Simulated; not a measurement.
# Energy of Ni$_{3}$Sb along an even scaling of the cell

System: Ni$_{3}$Sb (4 atoms in the cell).
Method: Kohn-Sham DFT of a periodic cell, PBE, built-in PAW, spin-polarised.

The 6 runs differ only in the geometry, by an even scaling of the cell at fixed fractional positions. The structure derives from a Materials Project entry.

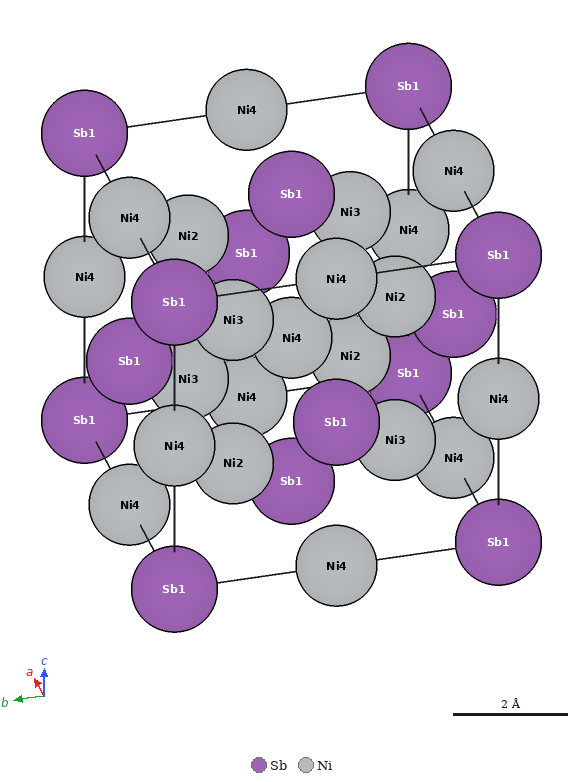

Figure 1. The structure of run 4 (spheres-only view of the cell 4 times as large as that of the calculation, set on its symmetry axes, seen at an oblique angle; atoms are numbered from 1 in the order of the input).

**Input of run 4**
```yaml
crystal:
  lattice:
    - [0.0, 2.9514714519, 2.9514714519]
    - [2.9514714519, 0.0, 2.9514714519]
    - [2.9514714519, 2.9514714519, 0.0]
  atoms:
    - { symbol: Sb, position: [0.0, 0.0, 0.0] }
    - { symbol: Ni, position: [0.75, 0.75, 0.75], spin: 1.0 }
    - { symbol: Ni, position: [0.25, 0.25, 0.25], spin: 1.0 }
    - { symbol: Ni, position: [0.5, 0.5, 0.5], spin: 1.0 }
hamiltonian:
  xc: pbe
  pseudopotentials: { kind: paw }
magnetization:
  spin_polarized: true
kpoints:
  mp_grid: { grid: [8, 8, 8] }
scf:
  occupations: { method: fermi_dirac, width: 0.05 }
output:
  forces: true
  stress: true
  eigenvalues: true
```

Command:
```bash
dft run input.yaml --threads 2 --pin off --max-ram 5120MiB --backend cpu --events-out ev --progress --plain --runs-dir out
```

Run 3 differs from it as follows:
```diff
-    - [0.0, 2.9514714519, 2.9514714519]
-    - [2.9514714519, 0.0, 2.9514714519]
-    - [2.9514714519, 2.9514714519, 0.0]
+    - [0.0, 2.9123745113, 2.9123745113]
+    - [2.9123745113, 0.0, 2.9123745113]
+    - [2.9123745113, 2.9123745113, 0.0]
```

**Results, with one run withheld**

```csv
run,volume per atom (Å³),"free energy per atom, from the lowest run given (meV)",pressure (GPa)
1,11.847,71.97,20.76
2,12.099,43.52,15.49
3,12.351,?,?
4,12.855,1.87,2.88
5,13.107,0.00,−0.45
6,13.360,3.08,−3.41
```

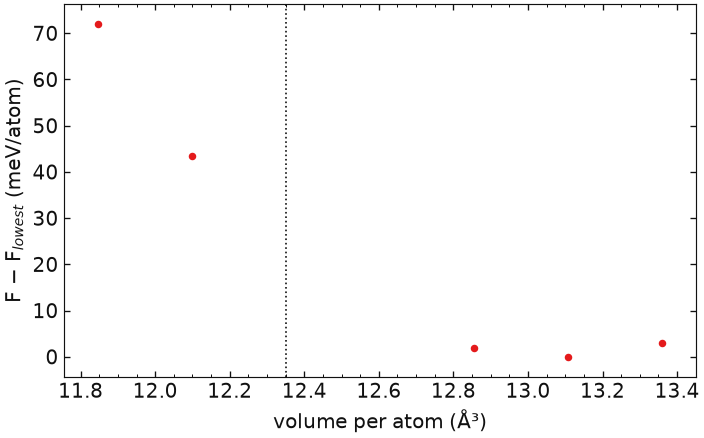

Figure 2. Free energy per atom of the runs given; the dotted line marks run 3.

What should run 3 give?

A cubic polynomial in V^(−2/3) (the Birch–Murnaghan form), fitted to the 5 runs given, misses them by under 0.01 meV per atom. With x = V^(−2/3) − 0.18438 Å⁻², it reads F = 8.1751 + 3963.6 x + 4.8281e+05 x² + 1.271e+06 x³ (meV per atom). At run 3 it gives 22.91 meV per atom, and the run itself gives 22.91. The slope of the fit gives a pressure −dF/dV of 10.80 GPa there, and the run prints 10.80 GPa. The fit has its minimum at 13.072 Å³ per atom, where V d²F/dV² gives 165 GPa: the bulk modulus at this level, since symmetry fixes the shape and the positions.

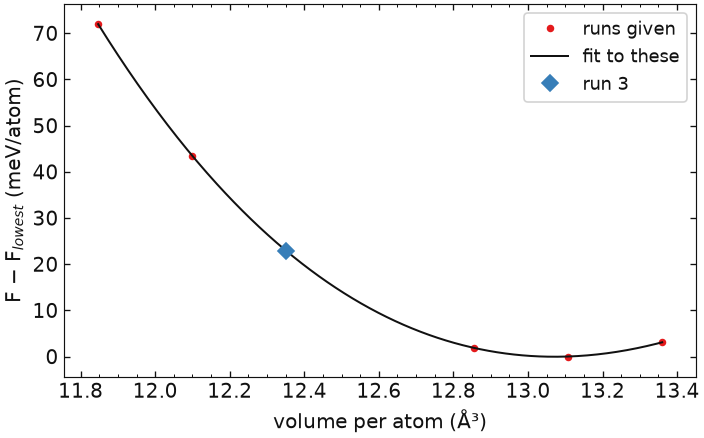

Figure 3. The fit and the withheld run.

**Output, shortened to warnings, some set-up lines, iterations and results (run 3)**
```
WARN: the starting moments were not kept: the SCF closed with an absolute magnetisation of 8.6e-7 μB, where they sum to 3 μB in size (3 sites). That is at most 0.1 of that sum. Measured as dr2_m measures the in/out step, that magnetisation stands 4.3e-13 eV from none, at or under the dr2_threshold of 1.0e-7 eV: it is no larger than a step whose dr2_m would equal this threshold. The system may …
Basis set: ecut = 420 eV, 941 PW (Γ), exchange–correlation on 60×60×60 points (8 copies of the dense FFT grid, shifted against one another)
Symmetry: 48 space group operations
k-points: 29 of 512
Initial density: superposition of atomic densities (chi_scale 0.1, normalization cell)
[...]
SCF iter   1: F=—  HF=-23998.113295 eV  |F-HF|=—  |Δ(HF+E_count)|=         —  Δρ=1.01e-1 (↑1.01e-1 ↓1.01e-1)  dr2=8.07e-1  dr2_m=4.43e0  M=0.325 μB ∫|m|=0.450 μB  β_m=0.30  …
SCF iter   2: F=—  HF=-23999.924196 eV  |F-HF|=—  |Δ(HF+E_count)|=    1.81e0  Δρ=9.66e-2 (↑5.94e-2 ↓9.66e-2)  dr2=1.20e0  dr2_m=2.65e0  M=0.175 μB ∫|m|=0.288 μB  β_m=0.65  …
SCF iter   3: F=—  HF=-24004.282675 eV  |F-HF|=—  |Δ(HF+E_count)|=    4.36e0  Δρ=3.91e-2 (↑3.91e-2 ↓1.81e-2)  dr2=6.04e-1  dr2_m=1.33e-1  M=0.031 μB ∫|m|=0.083 μB  β_m=0.64  …
SCF iter   4: F=—  HF=-24004.039925 eV  |F-HF|=—  |Δ(HF+E_count)|=   2.43e-1  Δρ=1.96e-2 (↑1.96e-2 ↓1.44e-2)  dr2=5.29e-1  dr2_m=4.54e-3  M=-0.004 μB ∫|m|=0.009 μB  β_m=0.65  …
SCF iter   5: F=—  HF=-24003.982109 eV  |F-HF|=—  |Δ(HF+E_count)|=   5.78e-2  Δρ=1.20e-2 (↑1.04e-2 ↓1.20e-2)  dr2=2.11e-1  dr2_m=3.55e-4  M=0.003 μB ∫|m|=0.012 μB  β_m=0.52  …
[... 5 lines ...]
SCF iter  11: F=—  HF=-24003.935332 eV  |F-HF|=—  |Δ(HF+E_count)|=   2.09e-6  Δρ=1.78e-5 (↑1.38e-5 ↓1.78e-5)  dr2=3.35e-7  dr2_m=1.97e-9  M=-0.000 μB ∫|m|=0.000 μB  β_m=0.96  …
SCF iter  12: F=—  HF=-24003.935333 eV  |F-HF|=—  |Δ(HF+E_count)|=   8.91e-8  Δρ=2.17e-5 (↑2.12e-5 ↓2.17e-5)  dr2=6.62e-7  dr2_m=6.28e-11  M=-0.000 μB ∫|m|=0.000 μB  β_m=0.96 …
SCF iter  13: F=—  HF=-24003.935333 eV  |F-HF|=—  |Δ(HF+E_count)|=   2.74e-8  Δρ=2.77e-6 (↑2.62e-6 ↓2.77e-6)  dr2=1.19e-8  dr2_m=6.01e-12  M=-0.000 μB ∫|m|=0.000 μB  β_m=0.96 …
SCF iter  14: F=-24003.935333 eV  HF=-24003.935333 eV  |F-HF|=5.49e-10  |Δ(HF+E_count)|=   1.94e-9  Δρ=6.27e-7 (↑5.80e-7 ↓6.27e-7)  dr2=5.36e-10  dr2_m=4.57e-13  M=0.000 μB …
SCF 1 converged in 14 iterations: F = -24003.935333 eV  dr2 = 5.36e-10
WARN: the starting moments were not kept: the SCF closed with an absolute magnetisation of 8.6e-7 μB, where they sum to 3 μB in size (3 sites). That is at most 0.1 of that sum. Measured as dr2_m measures the in/out step, that magnetisation stands 4.3e-13 eV from none, at or under the dr2_threshold …
SCF converged after 14 iterations
Magnetization: 0.0000 μB (34.5000 up, 34.5000 down)
Absolute magnetization: 0.0000 μB (∫|ρ↑−ρ↓|, with the PAW one-centre terms)
Spin contamination: 0.0000 ħ² per cell (⟨S²⟩ above its minimum at these occupations)
Per-site moments (μB) at R_I (Å): [(-1.1575856440320743e-8, 1.0404035037495367), (1.1511960965900096e-7, 1.0404035037495367), (1.1511960979120982e-7, 1.040403503749537), (2.585852654801494e-7, 1.040403503749537)]
Free energy (F): -24003.935333 eV
Harris-Foulkes:  -24003.935333 eV  (|F-HF|=5.49e-10)
Internal energy: -24003.921658 eV  (E = F + TS)
E sigma→0 (E₀):  -24003.928495 eV
Entropy (-TS):   -0.013674 eV (-3.419 meV/atom)
Fermi energy:    19.217912 eV
--- Per-component energies (eV) ---
  E_band       = -834.278137
  E_kinetic    = 1069.981477
  E_local      = -11831.705221  (includes V_loc(G=0)·N_el)
  E_nonlocal   = 2292.104122
  E_hartree    = 5086.907871
  E_xc         = -395.235283
  E_vxc        = -427.849936  (∫ρ·V_xc dr)
[...]
```

Warnings of the run: starting moments were lost or changed.

Cost: 6 timed runs behind this (PBE single point; inputs of 4 atoms) took 6.9 to 8 s of wall time each (median 7.3 s), on 2 threads of Arm Neoverse V1. The hosts were shared with other jobs. The program was a development build.
